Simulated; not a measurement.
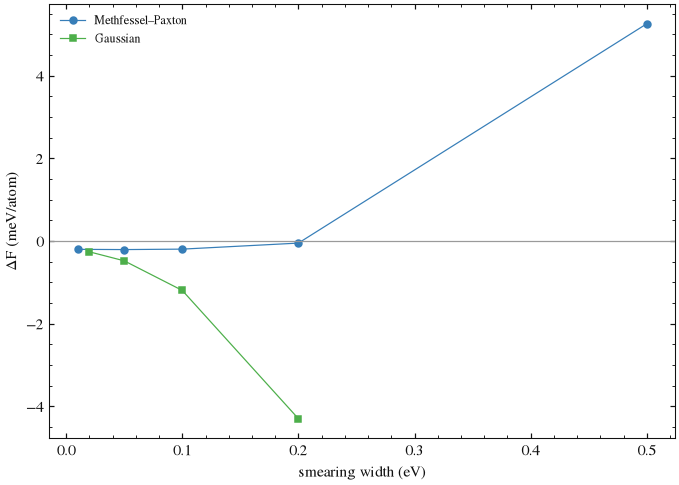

Free energy against smearing width for several smearing schemes.
System: ScAl (Pm-3m, 2 atoms in the cell).
Method: DFT PBE, scalar-relativistic, plane waves, PAW; cutoff 420 eV, 12×12×12 k-mesh.
ΔF is counted from the tetrahedron result.

Question: How far does each scheme shift the free energy at its largest width?

Answer: Methfessel–Paxton smearing: 5.3 meV/atom at 0.5 eV. Gaussian smearing: −4.3 meV/atom at 0.2 eV. Plain smearing lowers the free energy by a term of second order in the width; Methfessel–Paxton and cold smearing are built to cancel that term.

Time and hardware: 10 timed runs behind this (PBE single point; inputs of 2 atoms) took 1.6 to 2 s of wall time each (median 1.7 s), on one thread of Arm Neoverse V2. The hosts were shared with other jobs. The program was a development build.
